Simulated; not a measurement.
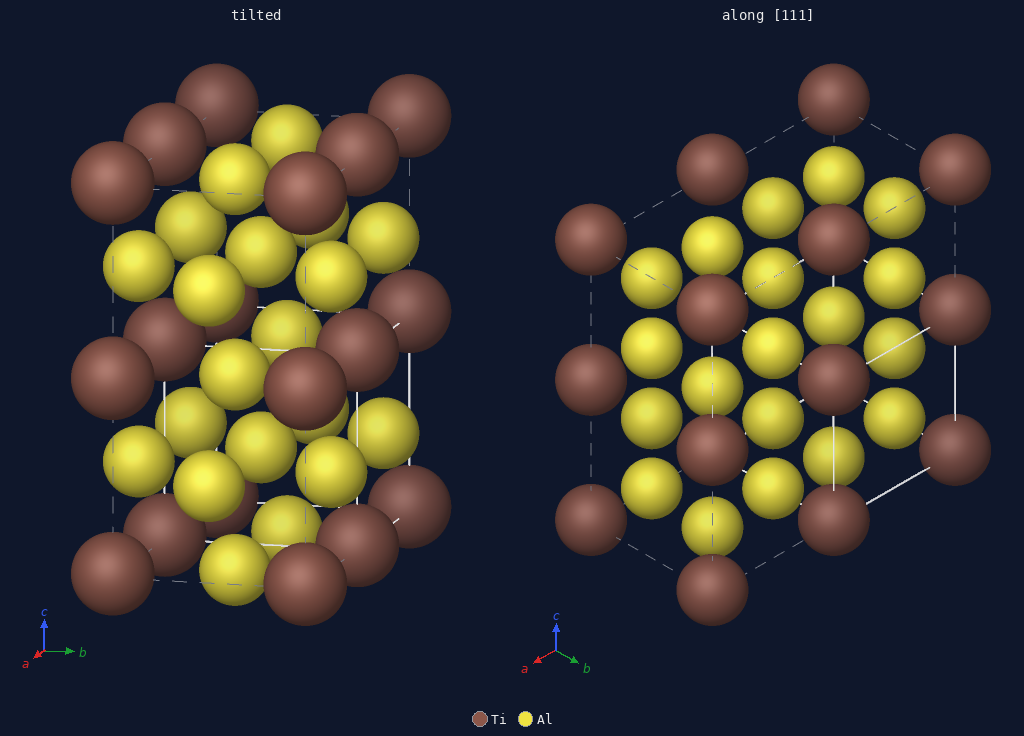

An orthographic spheres-only view of the structure, slightly off an axis and along [111]. The conventional unit cell (solid box) is repeated to 2×1×2 cells.

- Formula: TiAl$_{3}$.
- The lattice is primitive tetragonal and the space group P4mm (No. 99).
- Counting shared atoms by their share gives 1 Ti, 3 Al, or 4 atoms.
- The neighbours of Ti are twelve Al. The Al atoms are each bonded to eight Al and four Ti.

Its origin is a structure listed in the Materials Project. The cell was then strained or its atoms displaced on purpose. The program was used for an electronic-structure calculation on it.

At this level of theory the run's own cell isn't at rest (force components up to 1.1 eV/Å), so its distances can differ from those at equilibrium, the more so the softer the solid.

The r2SCAN single point behind this (8 atoms in its input) took 51 s (wall time) on 2 threads of Intel Xeon Platinum 8488C (Sapphire Rapids), with a peak memory of 1.1 GiB. The host was shared, so the time is rough. The program was a development build.
